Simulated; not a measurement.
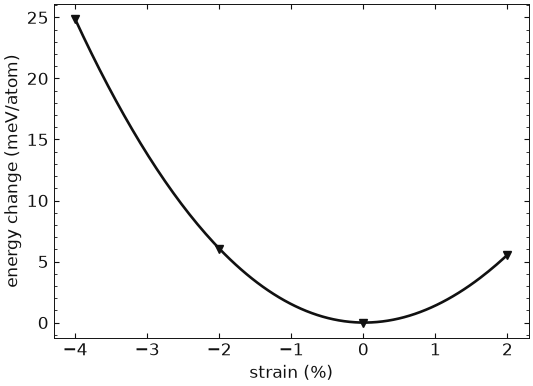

The picture above shows the energy change against strain for GeSb₄Te₇, space group P-3m1 (No. 164).

Starting cell:
```
CELL_PARAMETERS angstrom
4.25464 0.00000 0.00000
-2.12732 3.68463 0.00000
0.00000 0.00000 23.36762
ATOMIC_POSITIONS crystal
Ge 0.00000 0.00000 0.50000
Sb 0.66667 0.33333 0.91597
Sb 0.33333 0.66667 0.34430
Sb 0.33333 0.66667 0.08403
Sb 0.66667 0.33333 0.65570
Te 0.33333 0.66667 0.84264
Te 0.66667 0.33333 0.15736
Te 0.00000 0.00000 0.72882
Te 0.66667 0.33333 0.42917
Te 0.33333 0.66667 0.57083
Te 0.00000 0.00000 0.00000
Te 0.00000 0.00000 0.27118
```

Method: energy, stress and cell of a relaxed crystal along a series of strains, atoms and what the cell freedom names relaxed within the symmetry; stress is positive in compression; plane waves with PAW datasets, Γ-centred k mesh; energies extrapolated to zero smearing. Level: PBEsol, no spin polarisation.

wave cutoff 420 eV; k mesh 12×12×2; occupations Gaussian; smearing width 0.1 eV; strain kind biaxial in the ab plane; cell freedom length and tilt of c free.

From this curve and the settings, what does the calculation give for the volume change, c/a and stress xx at the same points?

The volume change rises from −4.08 % at strain −4 % to 1.85 % at 2 %. The c/a falls from 5.9546 at strain −4 % to 5.2712 at 2 %. The stress xx falls from 3.17 GPa at strain −4 % to −1.43 GPa at 2 %, and changes sign near 0 %.

| strain (%) | volume change (%) | c/a | stress xx (GPa) |
| --- | --- | --- | --- |
| −4 | −4.08 | 5.9546 | 3.17 |
| −2 | −1.96 | 5.7209 | 1.60 |
| 0 | 0.00 | 5.4923 | 0.00 |
| 2 | 1.85 | 5.2712 | −1.43 |

Caveats: the gap is small or closes, and spin-orbit coupling could change it.

Wall times with 12 atoms in the input: PBEsol single point, 32 s on 2 threads of Intel Xeon Platinum 8488C (Sapphire Rapids); PBEsol cell relaxation (3 runs), 4.7 to 5.4 min each on 2 threads of Intel Xeon Platinum 8375C (Ice Lake). Launch command: `dft run input.yaml --threads 2 --pin off --max-ram 5120MiB --backend cpu --events-out ev --progress --plain --runs-dir out`. Each time covers all that its run computed. The hosts were shared, and the program was a development build.
